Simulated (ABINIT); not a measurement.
# Geometry relaxation, with input and output: MgB2 (part 3 of 3)

MgB2 (P6/mmm, 3 atoms in the cell); Kohn-Sham DFT of a periodic cell, WC, JTH PAW PBE v2.0, no spin polarisation (ABINIT 10.8.3); cutoff 625.86 eV, 10×10×8 k-mesh, fermi-dirac of 0.05 eV. The structure derives from an entry of the Crystallography Open Database.

Geometry of the input (Å; fractional positions):
```
3.0850  0.0000  0.0000
-1.5425  2.6717  0.0000
0.0000  0.0000  3.5230
Mg 0.0000  0.0000  0.0000
B  0.6667  0.3333  0.5000
B  0.3333  0.6667  0.5000
```

## Log, continued
```
--------------------------------------------------------------------------------

---SELF-CONSISTENT-FIELD CONVERGENCE--------------------------------------------

--- !BeginCycle
iteration_state: {dtset: 1, itime: 5, icycle: 1, }
solver: {iscf: 17, nstep: 100, nline: 4, wfoptalg: 10, }
tolerances: {tolvrs: 1.00E-09, }
...

     iter   Etot(hartree)      deltaE(h)  residm     nres2
 ETOT  1  -69.256366839211    -6.926E+01 3.623E-05 8.636E-03
 ETOT  2  -69.256370510696    -3.671E-06 2.901E-06 1.154E-03
 ETOT  3  -69.256371070661    -5.600E-07 3.866E-07 1.205E-05
 ETOT  4  -69.256371066047     4.614E-09 1.283E-06 8.022E-07
 ETOT  5  -69.256371066187    -1.397E-10 1.729E-07 2.756E-08
 ETOT  6  -69.256371066164     2.282E-11 5.622E-07 1.157E-09
 ETOT  7  -69.256371066165    -6.253E-13 7.693E-08 6.236E-11

 At SCF step    7       nres2   =  6.24E-11 < tolvrs=  1.00E-09 =>converged.

 Cartesian components of stress tensor (hartree/bohr^3)
  sigma(1 1)=  6.30408668E-10  sigma(3 2)=  0.00000000E+00
  sigma(2 2)=  6.30097809E-10  sigma(3 1)=  0.00000000E+00
  sigma(3 3)= -3.15824993E-07  sigma(2 1)=  0.00000000E+00

--- !ResultsGS
iteration_state: {dtset: 1, itime: 5, icycle: 1, }
comment   : Summary of ground state results
lattice_vectors:
- [  5.8013136,   0.0000000,   0.0000000, ]
- [ -2.9006568,   5.0240849,   0.0000000, ]
- [  0.0000000,   0.0000000,   6.5975139, ]
lattice_lengths: [   5.80131,    5.80131,    6.59751, ]
lattice_angles: [ 90.000,  90.000, 120.000, ] # degrees, (23, 13, 12)
lattice_volume:   1.9229307E+02
convergence: {deltae: -6.253E-13, res2:  6.236E-11, residm:  7.693E-08, diffor: null, }
etotal    :  -6.92563711E+01
entropy   :   0.00000000E+00
fermie    :   2.62782916E-01
cartesian_stress_tensor: # hartree/bohr^3
- [  6.30408668E-10,   0.00000000E+00,   0.00000000E+00, ]
- [  0.00000000E+00,   6.30097809E-10,   0.00000000E+00, ]
- [  0.00000000E+00,   0.00000000E+00,  -3.15824993E-07, ]
pressure_GPa:   3.0849E-03
xred      :
- [  6.4341E-29,   7.7439E-29,   0.0000E+00, Mg]
- [  6.6667E-01,   3.3333E-01,   5.0000E-01,  B]
- [  3.3333E-01,   6.6667E-01,   5.0000E-01,  B]
cartesian_forces: # hartree/bohr
- [ -1.54714686E-29,  -8.93245654E-30,  -0.00000000E+00, ]
- [  1.23771748E-28,   1.78649131E-28,  -0.00000000E+00, ]
- [ -1.08300280E-28,  -1.69716674E-28,  -0.00000000E+00, ]
force_length_stats: {min:   1.78649131E-29, max:   2.17336048E-28, mean:   1.45509436E-28, }
...

 Integrated electronic density in atomic spheres:
 ------------------------------------------------
 Atom  Sphere_radius  Integrated_density
    1        1.90158          8.26072067
    2        1.70617          1.83191957
    3        1.70617          1.83191957

---OUTPUT-----------------------------------------------------------------------

 Cartesian coordinates (xcart) [bohr]
  1.48641794535841E-28  3.89058417993259E-28  0.00000000000000E+00
  2.90065679370733E+00  1.67469498070373E+00  3.29875697016580E+00
 -1.12723739953890E-17  3.34938996140747E+00  3.29875697016580E+00
 Reduced coordinates (xred)
  6.43414239320662E-29  7.74386624581570E-29  0.00000000000000E+00
  6.66666666666666E-01  3.33333333333333E-01  5.00000000000000E-01
  3.33333333333333E-01  6.66666666666666E-01  5.00000000000000E-01
 Cartesian forces (fcart) [Ha/bohr]; max,rms= 1.78649E-28 9.89314E-29 (free atoms)
 -1.54714685595564E-29 -8.93245653745819E-30 -0.00000000000000E+00
  1.23771748476451E-28  1.78649130749164E-28 -0.00000000000000E+00
 -1.08300279916894E-28 -1.69716674211706E-28 -0.00000000000000E+00
 Gradient of E wrt nuclear positions in reduced coordinates (gred)
  8.97548407718129E-29  6.13450964632922E-45  0.00000000000000E+00
 -7.18038726174503E-28 -5.38529044630877E-28 -0.00000000000000E+00
  6.28283885402690E-28  5.38529044630877E-28  0.00000000000000E+00
 Scale of Primitive Cell (acell) [bohr]
  5.80131358741465E+00  5.80131358749284E+00  6.59751394033160E+00
 Real space primitive translations (rprimd) [bohr]
  5.80131358741465E+00  0.00000000000000E+00  0.00000000000000E+00
 -2.90065679370733E+00  5.02408494211120E+00  0.00000000000000E+00
  0.00000000000000E+00  0.00000000000000E+00  6.59751394033160E+00
 Unitary Cell Volume (ucvol) [Bohr^3]=  1.92293069355749E+02
 Angles (23,13,12)= [degrees]
  9.00000000000000E+01  9.00000000000000E+01  1.19999999999554E+02
 Lengths [Bohr]
  5.80131358741465E+00  5.80131358749284E+00  6.59751394033160E+00
 Stress tensor in cartesian coordinates (strten) [Ha/bohr^3]
  6.30408667975924E-10  0.00000000000000E+00  0.00000000000000E+00
  0.00000000000000E+00  6.30097808998475E-10  0.00000000000000E+00
  0.00000000000000E+00  0.00000000000000E+00 -3.15824992522945E-07
 Total energy (etotal) [Ha]= -6.92563710661647E+01

 Difference of energy with previous step (new-old):
           Absolute (Ha)=-3.46225E-06
           Relative     =-4.99918E-08

 At Broyd/MD step   5, gradients are converged :
  max grad (force/stress) = 3.1582E-05 < tolmxf= 5.0000E-04 ha/bohr (free atoms)

================================================================================

 ----iterations are completed or convergence reached----

 Mean square residual over all n,k,spin=   24.138E-11; max=  76.933E-09
 reduced coordinates (array xred) for    3 atoms
       0.000000000000      0.000000000000      0.000000000000
       0.666666666667      0.333333333333      0.500000000000
       0.333333333333      0.666666666667      0.500000000000
 rms dE/dt=  4.1131E-28; max dE/dt=  5.3853E-28; dE/dt below (all hartree)
    1       0.000000000000      0.000000000000      0.000000000000
    2      -0.000000000000     -0.000000000000      0.000000000000
    3       0.000000000000      0.000000000000      0.000000000000

 cartesian coordinates (angstrom) at end:
    1      0.00000000000000     0.00000000000000     0.00000000000000
    2      1.53496147083955     0.88621041840084     1.74562701173491
    3     -0.00000000000000     1.77242083680168     1.74562701173491

 cartesian forces (hartree/bohr) at end:
    1     -0.00000000000000    -0.00000000000000    -0.00000000000000
    2      0.00000000000000     0.00000000000000    -0.00000000000000
    3     -0.00000000000000    -0.00000000000000    -0.00000000000000
 frms,max,avg= 9.8931409E-29 1.7864913E-28   0.000E+00  0.000E+00  0.000E+00 h/b

 cartesian forces (eV/Angstrom) at end:
    1     -0.00000000000000    -0.00000000000000    -0.00000000000000
    2      0.00000000000000     0.00000000000000    -0.00000000000000
    3     -0.00000000000000    -0.00000000000000    -0.00000000000000
 frms,max,avg= 5.0872576E-27 9.1865077E-27   0.000E+00  0.000E+00  0.000E+00 e/A
 length scales=  5.801313587415  5.801313587493  6.597513940332 bohr
              =  3.069922941679  3.069922941720  3.491254023470 angstroms
 Fermi (or HOMO) energy (hartree) =   0.26278   Average Vxc (hartree)=  -0.40010
 Eigenvalues (hartree) for nkpt=  70  k points:
 kpt#   1, nband= 12, wtk=  0.00125, kpt=  0.0000  0.0000  0.0000 (reduced coord)
  -2.48830   -1.27424   -1.27424   -1.27378   -0.19830    0.15377    0.27445    0.27445
   0.32550    0.49401    0.49401    0.56328
      occupation numbers for kpt#   1
   2.00000    2.00000    2.00000    2.00000    2.00000    2.00000    0.00350    0.00350
   0.00000    0.00000    0.00000    0.00000
 prteigrs : prtvol=0 or 1, do not print more k-points.

--- !EnergyTerms
iteration_state     : {dtset: 1, itime: 5, icycle: 1, }
comment             : Components of total free energy in Hartree
kinetic             :  7.02651125310231E+00
hartree             :  1.38044230694739E+01
xc                  : -3.51145528470255E+00
Ewald energy        : -3.71615346688037E+01
psp_core            :  1.66331543533511E+00
local_psp           : -4.24412589847841E+01
PAW spherical_terms : -8.63614660257862E+00
internal            : -6.92561457829576E+01
'-kT*entropy'       : -2.24452234491222E-04
total_energy        : -6.92563702351921E+01
total_energy_eV     : -1.88456184046447E+03
...

--- !EnergyTermsDC
iteration_state     : {dtset: 1, itime: 5, icycle: 1, }
comment             : '"Double-counting" decomposition of free energy'
band_energy         : -1.19887235891916E+01
Ewald energy        : -3.71615346688037E+01
psp_core            :  1.66331543533511E+00
xc_dc               : -1.28578088709817E+01
PAW spherical_terms : -8.91139492028839E+00
internal            : -6.92561466139303E+01
'-kT*entropy'       : -2.24452234491222E-04
total_energy_dc     : -6.92563710661647E+01
total_energy_dc_eV  : -1.88456186307639E+03
...

--- !EnergyTermsWithPAWCore
iteration_state     : {dtset: 1, itime: 5, icycle: 1, }
comment             : 'Components of total free energy, including PAW core contributions'
Total energy        : -2.49732784740733E+02
Total energy DC     : -2.49732785571706E+02
Total energy (eV)   : -6.79557526386451E+03
Total energy DC (eV): -6.79557528647643E+03
...

 Cartesian components of stress tensor (hartree/bohr^3)
  sigma(1 1)=  6.30408668E-10  sigma(3 2)=  0.00000000E+00
  sigma(2 2)=  6.30097809E-10  sigma(3 1)=  0.00000000E+00
  sigma(3 3)= -3.15824993E-07  sigma(2 1)=  0.00000000E+00

-Cartesian components of stress tensor (GPa)         [Pressure=  3.0849E-03 GPa]
- sigma(1 1)=  1.85472634E-05  sigma(3 2)=  0.00000000E+00
- sigma(2 2)=  1.85381176E-05  sigma(3 1)=  0.00000000E+00
- sigma(3 3)= -9.29189208E-03  sigma(2 1)=  0.00000000E+00

== END DATASET(S) ==============================================================
================================================================================

 -outvars: echo values of variables after computation  --------
            acell      5.8013135874E+00  5.8013135875E+00  6.5975139403E+00 Bohr
           etotal     -6.9256371066E+01
            fcart     -1.5471468560E-29 -8.9324565375E-30 -0.0000000000E+00
                       1.2377174848E-28  1.7864913075E-28 -0.0000000000E+00
                      -1.0830027992E-28 -1.6971667421E-28 -0.0000000000E+00
            rprim      1.0000000000E+00  0.0000000000E+00  0.0000000000E+00
                      -4.9999999999E-01  8.6602540379E-01  0.0000000000E+00
                       0.0000000000E+00  0.0000000000E+00  1.0000000000E+00
           strten      6.3040866798E-10  6.3009780900E-10 -3.1582499252E-07
                       0.0000000000E+00  0.0000000000E+00  0.0000000000E+00
           xangst      7.8657850203E-29  2.0588084837E-28  0.0000000000E+00
                       1.5349614708E+00  8.8621041840E-01  1.7456270117E+00
                      -5.9650834271E-18  1.7724208368E+00  1.7456270117E+00
             xred      6.4341423932E-29  7.7438662458E-29  0.0000000000E+00
                       6.6666666667E-01  3.3333333333E-01  5.0000000000E-01
                       3.3333333333E-01  6.6666666667E-01  5.0000000000E-01
 Calculation completed.
```

## Trajectory as extended XYZ (Å, eV, eV/Å), 5 frames, from step=0 to step=4
```
3
Lattice="3.0850 0.0000 0.0000 -1.5425 2.6717 0.0000 0.0000 0.0000 3.5230" Properties=species:S:1:pos:R:3:forces:R:3 step=0 energy=-1884.55734
Mg    0.0000    0.0000    0.0000    0.0000   0.0000   0.0000
B     1.5425    0.8906    1.7615    0.0000   0.0000   0.0000
B     0.0000    1.7811    1.7615    0.0000   0.0000   0.0000
3
Lattice="3.0765 0.0000 0.0000 -1.5382 2.6643 0.0000 0.0000 0.0000 3.5138" Properties=species:S:1:pos:R:3:forces:R:3 step=1 energy=-1884.56037
Mg    0.0000    0.0000    0.0000    0.0000   0.0000   0.0000
B     1.5382    0.8881    1.7569    0.0000   0.0000   0.0000
B     0.0000    1.7762    1.7569    0.0000   0.0000   0.0000
3
Lattice="3.0672 0.0000 0.0000 -1.5336 2.6562 0.0000 0.0000 0.0000 3.5003" Properties=species:S:1:pos:R:3:forces:R:3 step=2 energy=-1884.56171
Mg    0.0000    0.0000    0.0000    0.0000   0.0000   0.0000
B     1.5336    0.8854    1.7502    0.0000   0.0000   0.0000
B     0.0000    1.7708    1.7502    0.0000   0.0000   0.0000
3
Lattice="3.0677 0.0000 0.0000 -1.5338 2.6567 0.0000 0.0000 0.0000 3.4981" Properties=species:S:1:pos:R:3:forces:R:3 step=3 energy=-1884.56177
Mg    0.0000    0.0000    0.0000    0.0000   0.0000   0.0000
B     1.5338    0.8856    1.7491    0.0000   0.0000   0.0000
B     0.0000    1.7711    1.7491    0.0000   0.0000   0.0000
3
Lattice="3.0699 0.0000 0.0000 -1.5350 2.6586 0.0000 0.0000 0.0000 3.4913" Properties=species:S:1:pos:R:3:forces:R:3 step=4 energy=-1884.56186
Mg    0.0000    0.0000    0.0000    0.0000   0.0000   0.0000
B     1.5350    0.8862    1.7456    0.0000   0.0000   0.0000
B     0.0000    1.7724    1.7456    0.0000   0.0000   0.0000
```

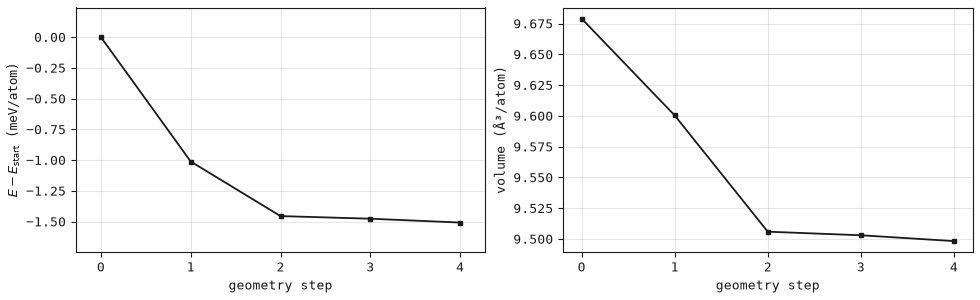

Fig. 1: Progress of the relaxation, step by step (steps are counted from 0).

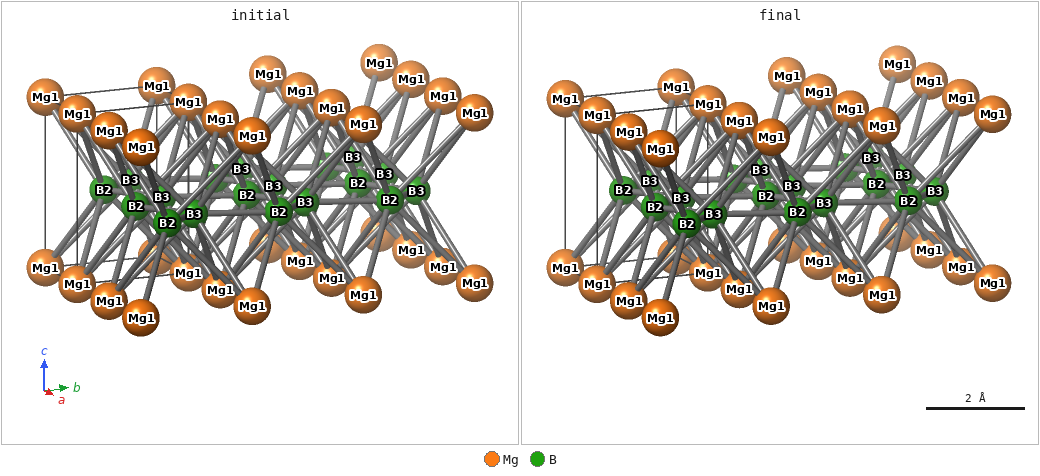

Fig. 2: Before (left) and after (right) the relaxation, at one scale (ball-and-stick view of the cell of the calculation, repeated 3 × 3 × 1, seen slightly off an axis). The atoms keep their places relative to the cell (all moves are under 0.005 Å). The volume changes by −1.9 %, with a = b 3.085 → 3.070 Å (−0.5 %), c 3.523 → 3.491 Å (−0.9 %). Among the contacts that change: Mg1–B2 2.505 → 2.488 Å, B2–B3 1.781 → 1.772 Å. The space group stays P6/mmm (No. 191). After 4 geometry steps the energy has fallen by 1.5 meV per atom. All forces vanish by symmetry, so only the cell relaxes. (Atoms are counted from 1 in the order of the input.)

## Results in brief

```json
{"quantity": "outcome", "value": "converged"}
{"quantity": "space group (tolerance 0.01 Å)", "value": "P6/mmm (191)"}
{"quantity": "electrons treated", "value": "16"}
{"quantity": "free energy", "value": "−1884.5619 eV"}
{"quantity": "Fermi energy", "value": "7.151 eV"}
{"quantity": "gap on the k-point mesh", "value": "none (metallic)"}
{"quantity": "pressure", "value": "0.00 GPa"}
{"quantity": "final volume", "value": "28.49 Å³"}
{"quantity": "largest force (length of the vector) at the end", "value": "under 0.001 eV/Å"}
{"quantity": "final cell", "value": "a = 3.070 Å, b = 3.070 Å, c = 3.491 Å, α = 90.00°, β = 90.00°, γ = 120.00°"}
```

Hardware: one thread of Arm Neoverse V1. The host was shared with other jobs.
